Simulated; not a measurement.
# Ga$_{17}$HgN$_{18}$ (cell charge −1, with a compensating background) (cell with a defect): what the fields show

Input file:

```
crystal:
  lattice:
    - [-4.7742026332, 2.7563871754, 5.1851995025]
    - [0.0, -5.5127743508, 5.1851995025]
    - [4.7742026331, 2.7563871755, 5.1851995025]
  atoms:
    - { symbol: Hg, position: [0.3931070305, 0.7264403638, 0.3931070305] }
    - { symbol: Ga, position: [0.7233250959, 0.3880260729, 0.3887811148] }
    - { symbol: Ga, position: [0.0546927396, 0.7221144481, 0.7233250959] }
    - { symbol: Ga, position: [0.0546927396, 0.0566584292, 0.3887811148] }
    - { symbol: Ga, position: [0.3887811148, 0.3880260729, 0.7233250959] }
    - { symbol: Ga, position: [0.7233250959, 0.7221144481, 0.0546927396] }
    - { symbol: Ga, position: [0.7213230203, 0.0546563536, 0.7213230203] }
    - { symbol: Ga, position: [0.0539201861, 0.3872535195, 0.0539201861] }
    - { symbol: Ga, position: [0.3887811148, 0.0566584292, 0.0546927396] }
    - { symbol: Ga, position: [0.7833719062, 0.7790984335, 0.4457651002] }
    - { symbol: Ga, position: [0.1067550541, 0.4400883874, 0.4432094266] }
    - { symbol: Ga, position: [0.4457651002, 0.7790984335, 0.7833719062] }
    - { symbol: Ga, position: [0.4457651002, 0.1167052395, 0.4457651002] }
    - { symbol: Ga, position: [0.7767748782, 0.4441018931, 0.7767748782] }
    - { symbol: Ga, position: [0.1067550541, 0.77654276, 0.1067550541] }
    - { symbol: Ga, position: [0.1107685598, 0.1101082115, 0.7767748782] }
    - { symbol: Ga, position: [0.4432094266, 0.4400883874, 0.1067550541] }
    - { symbol: Ga, position: [0.7767748782, 0.1101082115, 0.1107685598] }
    - { symbol: "N", position: [0.5318116745, 0.8651450078, 0.5318116745] }
    - { symbol: "N", position: [0.8450578393, 0.5149731681, 0.5132738186] }
    - { symbol: "N", position: [0.1816398348, 0.8466071519, 0.8450578393] }
    - { symbol: "N", position: [0.1816398348, 0.1783911726, 0.5132738186] }
    - { symbol: "N", position: [0.5132738186, 0.5149731681, 0.8450578393] }
    - { symbol: "N", position: [0.8450578393, 0.8466071519, 0.1816398348] }
    - { symbol: "N", position: [0.8474255929, 0.1807589263, 0.8474255929] }
    - { symbol: "N", position: [0.1799253228, 0.5132586561, 0.1799253228] }
    - { symbol: "N", position: [0.5132738186, 0.1783911726, 0.1816398348] }
    - { symbol: "N", position: [0.5876079619, 0.5506610254, 0.2173276921] }
    - { symbol: "N", position: [0.902467362, 0.2358006954, 0.2360476676] }
    - { symbol: "N", position: [0.2173276921, 0.5506610254, 0.5876079619] }
    - { symbol: "N", position: [0.2173276921, 0.9209412953, 0.2173276921] }
    - { symbol: "N", position: [0.5710749316, 0.2409440619, 0.5710749316] }
    - { symbol: "N", position: [0.902467362, 0.569381001, 0.902467362] }
    - { symbol: "N", position: [0.9076107285, 0.9044082649, 0.5710749316] }
    - { symbol: "N", position: [0.2360476676, 0.2358006954, 0.902467362] }
    - { symbol: "N", position: [0.5710749316, 0.9044082649, 0.9076107285] }
  host:
    lattice:
      - [3.1828017554, 0.0, 0.0]
      - [-1.5914008777, 2.7563871754, 0.0]
      - [0.0, 0.0, 5.1851995025]
    atoms:
      - { symbol: Ga, position: [0.6666666667, 0.3333333333, 0.4991747632] }
      - { symbol: Ga, position: [0.3333333333, 0.6666666667, 0.9991747632] }
      - { symbol: "N", position: [0.6666666667, 0.3333333333, 0.8758252368] }
      - { symbol: "N", position: [0.3333333333, 0.6666666667, 0.3758252368] }
total_charge: -1
basis:
  ecutwfc: 420
  xc_grid: 2
kpoints:
  mp_grid: { grid: [2, 2, 2], shift: [0.5, 0.5, 0.5] }
hamiltonian:
  xc: pbesol
scf:
  occupations: { method: gaussian, width: 0.02 }
output:
  forces: true
  stress: false
  eigenvalues: true
  charged_corrections:
    defect_position: [0.38861381, 0.72194714, 0.38861381]
    epsilon: [[10.0975, 0.0, 0.0], [0.0, 10.0975, 0.0], [0.0, 0.0, 11.2008]]
  write_density: true
  write_potential: true
  elf: true
  volumetric_format: npy
relax:
  adjacent_minimum: "off"
  f_tol: 0.03
  max_steps: 40
```

Launched as:

```sh
dft run input.yaml --threads 8 --pin off --max-ram 16384MiB --backend cpu --events-out ev --progress --plain --runs-dir out
```

The fields are those of the run's last geometry, not of the input's.

Computed with DFT PBEsol, scalar-relativistic, plane waves, PAW.

Core electrons are frozen (PAW), and the valence fields are smoothed inside the atomic spheres.

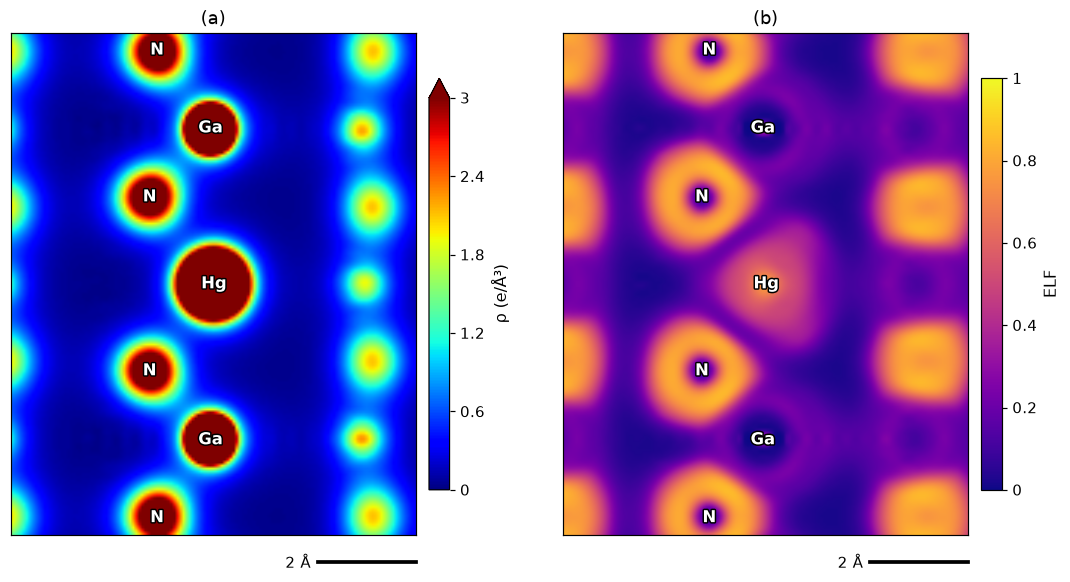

Figure 1. (a) valence pseudo-density; (b) electron localisation function on the (110) plane of the calculation cell.

**Describe what can be read from this map.**

Atoms in the plane: Hg, Ga and N. Atoms just off the plane (Ga, 0.6 Å away and N, 0.5 Å away) can leave unmarked features too. Ga–N (1.89 Å): the density is about 0.84 e/Å³ at the midpoint; the ELF peaks at about 0.85 in the valence shell of N, 0.6 Å from its nucleus, and is about 0.50 at the midpoint. Hg–N (2.21 Å): ρ is about 0.65 e/Å³ halfway; the ELF peaks at about 0.80 in the valence shell of N, 0.6 Å from its nucleus, and drops to about 0.20 between the two atoms. Ga–N (1.94 Å): the density is about 0.76 e/Å³ at the midpoint; the ELF peaks at about 0.85 in the valence shell of N, 0.7 Å from its nucleus, and is about 0.45 at the midpoint. Between the atoms the lowest density in this plane is 0.02 e/Å³. The features right at Hg lie inside the PAW spheres, where the map follows smoothed inner orbitals and isn't to be read closely.

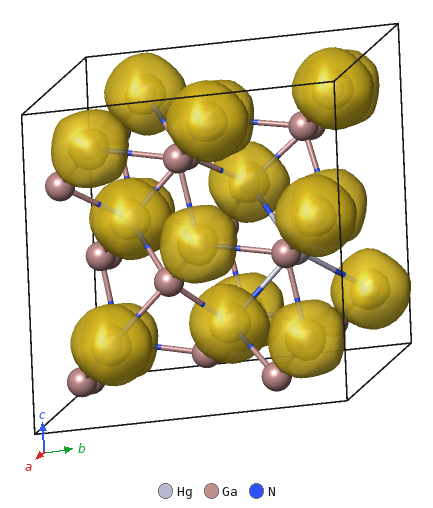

Figure 2. Isosurface of the ELF at 0.7 (yellow), seen slightly off an axis. Core shells and regions of very low density are left out. Sticks mark near contacts.

**What do the ELF domains correspond to?**

The surface consists of 18 regions wrapped around N (the valence shell of each), counted in one cell of 36 atoms. Regions shared between cells count once. Along the contacts the grid gives the following. Hg–N (2.19 Å): the ELF peaks at about 0.80 in the valence shell of N, 0.6 Å from its nucleus, and drops to about 0.20 between the two atoms.

**Does the calculation give a band gap?**

It is gapped, with a Kohn–Sham gap of 2.6 eV on the k-point mesh, an upper bound to the gap of this method.

The PBEsol relaxation behind this (36 atoms in its input) took 25 s (wall time) on 8 threads of Arm Neoverse V1, with a peak memory of 1 GiB. The machine was shared with other jobs. The program was a development build.
